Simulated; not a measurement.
System: a (100) slab cut from Rh (Fm-3m), 4 atoms in the cell. Starting structure of the relaxation:

```
Rh
1.0
     2.67286    0.00000    0.00000
     0.00000    2.67286    0.00000
     0.00000    0.00000   22.66999
Rh
4
Direct
  0.50000 0.50000 0.37495
  0.00000 0.00000 0.45832
  0.50000 0.50000 0.54168
  0.00000 0.00000 0.62505
```

DFT PBEsol, scalar-relativistic, plane waves, PAW, no spin polarisation, 11×11×1 k mesh, 420 eV cutoff.

What does the potential across the slab give for the work function?

The work function is 5.23 eV on the top face and 5.22 eV on the bottom face. The two vacuum levels nearly agree, so the slab has next to no dipole along its normal. The outermost atoms are 5.6 Å apart, which leaves 17.1 Å of vacuum in a cell 22.7 Å high.

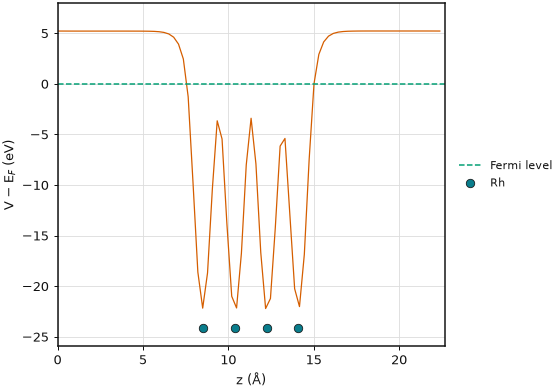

Plane-averaged electrostatic potential energy of an electron across the slab; circles at the bottom mark the heights of the atoms (positions after relaxation).

Time and hardware: a run of the PBEsol relaxation behind this (4 atoms in its input) took 80 s on one thread of Intel Xeon at 2.7 GHz, with a peak memory of 0.43 GiB. The host was shared with other jobs. The program was a development build.
